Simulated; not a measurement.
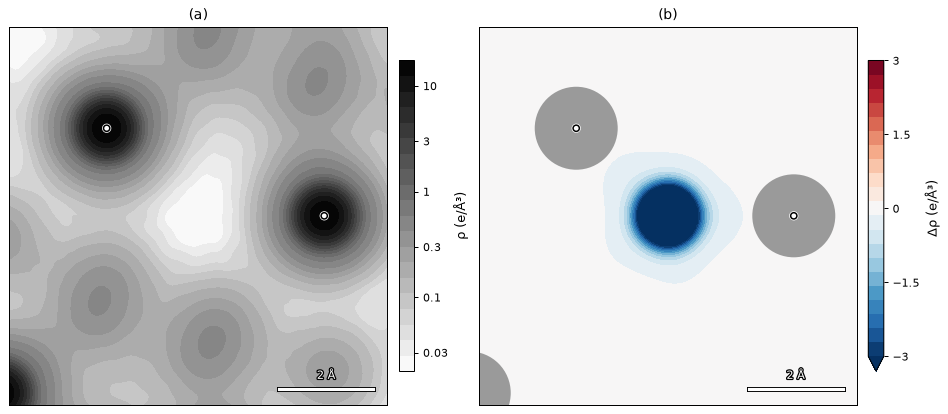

A point defect in Te2Mo, in a 54-site supercell (partly relaxed, largest force 0.51 eV/Å): (a) valence pseudo-density and (b) its difference from the perfect crystal, on a plane through the defect site (centre) and two of its neighbours; periodic copies of the defect may show near the edges. Circles mark nuclei; grey discs cover the cores in (b).

Host space group P6_3/mmc; k mesh 3×3×1, Gaussian smearing of 0.05 eV; spin-polarised. The defect started at one place with small seeded moments; other sites and spin states weren't tried.

Computed with an electronic-structure code, DFT PBE, scalar-relativistic, plane waves, PAW.

Q: Which defect is it: a tellurium vacancy, interstitial Li or a molybdenum vacancy?

A: A molybdenum vacancy: the site holds no atom, and the density that its bonds or shells gave is missing. Counted by group (filled d shells left out), the cell holds 6 valence electrons fewer than the perfect one, and a moment of 2.2 μB.

Of two timed runs behind this (inputs of 53 to 54 atoms), the shorter took 24 s of wall time and the longer 10 min, on 8 threads of Arm Neoverse V1. The hosts were shared with other jobs. The program was a development build.
